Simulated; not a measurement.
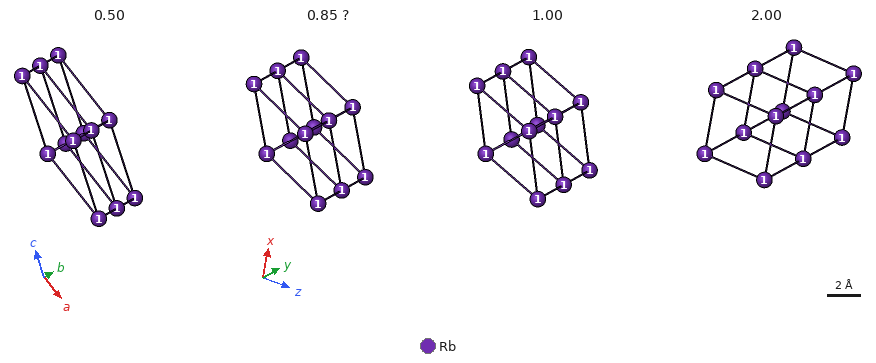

Crystalline Rb (Im-3m): the ratio of the cell's length along [111] to its lengths across, counted as 1 for the reference, is changed at fixed volume (a trigonal path), with the atoms kept at their fractional coordinates. x, y and z are the Cartesian axes of the input. A ball-and-stick model of the cell of the calculation, repeated 1 × 2 × 1 with one cell outlined, seen slightly off an axis.

Level of theory: DFT PBEsol, scalar-relativistic, plane waves, PAW. (plane-wave cutoff 420 eV; k-point mesh 14 × 14 × 14; occupations gaussian; smearing width 0.15 eV; no spin polarisation). Energies (free energies at the smearing named) are counted from the cell as listed in its source, which wasn't relaxed.

```tsv
axial ratio over its reference value	ΔE (meV/atom)
0.50	724
0.60	323
0.71	123
0.85	?
0.93	4
1.00	0
1.08	4
1.20	20
1.41	54
1.70	89
2.00	100
```

Question: Fill in the missing row.

Answer: A straight line between the two neighbours gives 47 meV/atom. A cubic through the four nearest rows (0.60, 0.71, 0.93, 1.00) gives, with Lagrange weights, (−0.1157)(323) + (0.4275)(123) + (1.0331)(4) + (−0.3448)(0) = 19 meV/atom. The calculation gives 23 meV/atom, so the cubic is 4 meV/atom too low and the straight line 24 meV/atom too high, as the curve bends upwards here.

The whole profile:

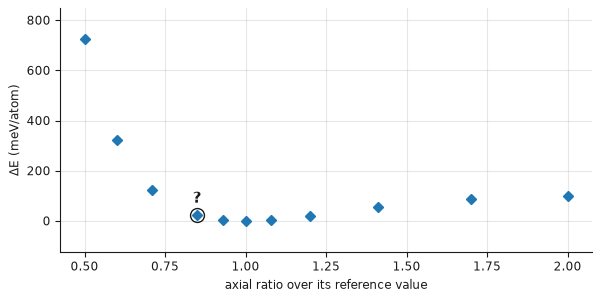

Cost: 11 of the runs behind this (PBEsol single point) took 5 to 18 s of wall time each (median 13 s), on one thread of Arm Neoverse V1. Launch command: `dft run input.yaml --threads 1 --pin off --max-ram 2560MiB --backend cpu --events-out ev --progress --plain --runs-dir out`. The hosts were shared with other jobs. The program was a development build.
